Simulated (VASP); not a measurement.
System: Se, space group P3_221 (No. 154), 3 atoms in the cell.

```
Se
1.0
     4.35517    0.00000    0.00000
    -2.17759    3.77169    0.00000
     0.00000    0.00000    4.94945
Se
3
Direct
  0.78300 0.78300 0.50000
  0.00000 0.21700 0.83333
  0.21700 0.00000 0.16667
```

Method: PBE, VASP PAW PBE potentials, release 64 (Se), no spin polarisation, no spin-orbit coupling, 4×4×4 k mesh, 250 eV cutoff, Gaussian smearing of 0.02 eV (VASP 6.6.1).

What will the band structure look like? The path is Γ–M–K–Γ–A–L–H–A|L–M|K–H.

The bands leave a gap. The gap along this path is 0.96 eV and indirect, from the valence-band top at L to the conduction-band bottom at H; the smallest direct gap is 1.14 eV, between L and H. The top valence level at L is a single band, not degenerate (spin aside). The top valence band spans 1.6 eV and the lowest conduction band 2.2 eV. The direct gaps are 2.46 eV at Γ, 1.53 eV at L and 1.19 eV at H.

Spin-orbit coupling is left out, which matters for Se. LDA, GGA and most meta-GGA functionals understate gaps. The cell was derived from a database entry in an earlier step, so it needn't be the measured one.

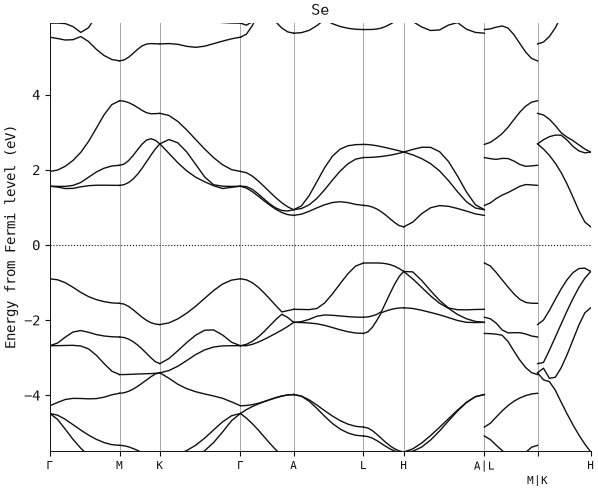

Band structure. Energies are counted from the Fermi level, put mid-gap where there is a gap.

Timing: the PBE band structure behind this (3 atoms in its input) took 32 s of wall time on one MPI rank of Intel Xeon Platinum 8259CL (Skylake/Cascade Lake). The command was `mpirun -np 1 vasp_std > vasp.out`. The host was shared with other jobs, which can slow a run.
